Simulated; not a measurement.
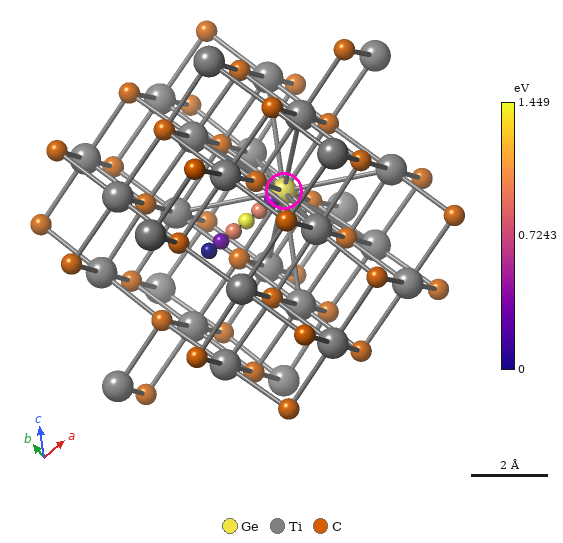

NEB run on a defect cell of composition Ti6GeC8 (15 atoms in the cell). Images are numbered from 0 (start) to 6 (end). The start is drawn whole; smaller spheres mark the moving atoms (Ge) in the later images, joined by lines and coloured by the energy of the image relative to the start. The picture is a ball-and-stick view of the atoms within 5.7 Å of the middle of the path, seen slightly off an axis. The moving atom is ringed, with any periodic copies. Bonds to atoms that aren't drawn are left out.

Level of theory: DFT PBE, scalar-relativistic, plane waves, PAW. Run with plane-wave cutoff 420 eV; k-point mesh 5 × 5 × 5; Gaussian smearing 0.1 eV; 5 movable images; climbing image.

What moves, how far, and at what cost in energy?

Answer. The Ge atom travels furthest, 3.06 Å from end to end, along −a, on a straight line. At the highest image its nearest neighbour (C) is 1.78 Å away, against 2.16 Å at the start, and the surrounding atoms stand up to 0.21 Å off the mean of their end positions. The two ends have the same energy, and the highest point, image 3, lies 1.45 eV above the start. The band converged in 5 iterations, with a climbing image at the top.

Limits of the set-up: the periodic images lie only 6.1 Å apart, so the values are limited by the cell's size.

Cost: 4 min on 4 threads of AMD EPYC 9R45 96-Core Processor (Zen 5), on a shared host, peak memory 3.3 GiB.
